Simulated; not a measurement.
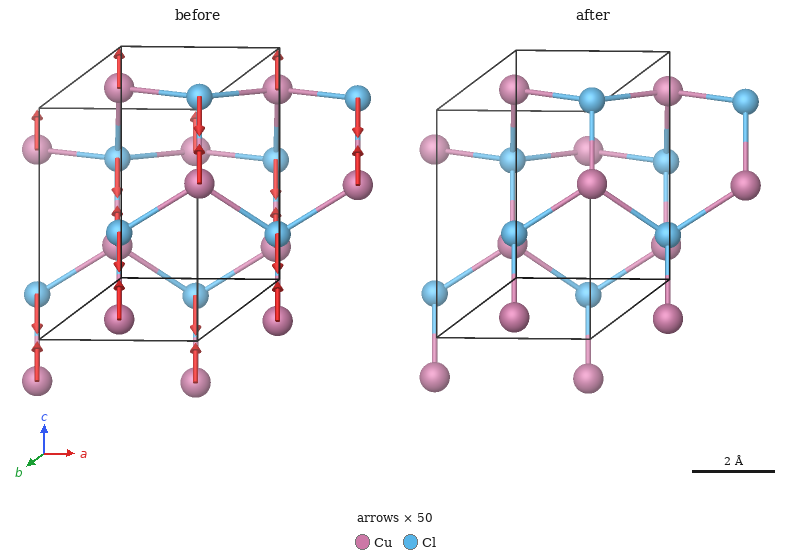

The structure of solid CuCl (a generated structure, set up in P6_3mc) before (left) and after (right) a relaxation, at one scale. The red arrows give the displacements (the part carried along by the change of the cell is left out), 50 times their true length.

Style: ball-and-stick. Shown: the cell of the calculation, repeated 2 × 2 × 1 with one cell outlined, from a free direction.

Case: S → Cl, Zn → Cu on all its sites, cell and atoms relaxed.

Theory: DFT r2SCAN, scalar-relativistic, plane waves, PAW. Set-up: plane-wave cutoff 500 eV; k-point mesh 12 × 12 × 4; occupations gaussian; smearing width 0.02 eV; no spin polarisation; cell and atoms relaxed; force threshold 0.01 eV/Å; at most 60 steps.

**Summarise the run.**

The largest moves relative to the cell, 0.022 Å, are those of Cu and Cl atoms. By element the largest moves are Cl 0.022 Å, Cu 0.022 Å. Cell: a = b 3.883 → 3.765 Å (−3.0 %), c 6.371 → 6.263 Å (−1.7 %). Volume −7.6 %. Near-neighbour distances that change, for instance: Cl–Cu 2.385 → 2.300 Å, Cl–Cu 2.381 → 2.327 Å. The space group stays P6_3mc (No. 186). Over 4 accepted moves (5 points after the start) the energy falls by 19.6 meV per atom. The largest force component goes from 0.019 to 0.00069 eV/Å. Pressure: −3.62 GPa at the start and −0.02 GPa at the end. At 1 point the geometry stayed and the basis and grid were re-selected for the new cell (energy shift of 0.4 meV per atom at most each time). Cost: 5 min on 1 thread of Intel(R) Xeon(R) Processor @ 2.50GHz (Skylake/Cascade Lake) (shared host), peak memory 0.6 GiB.
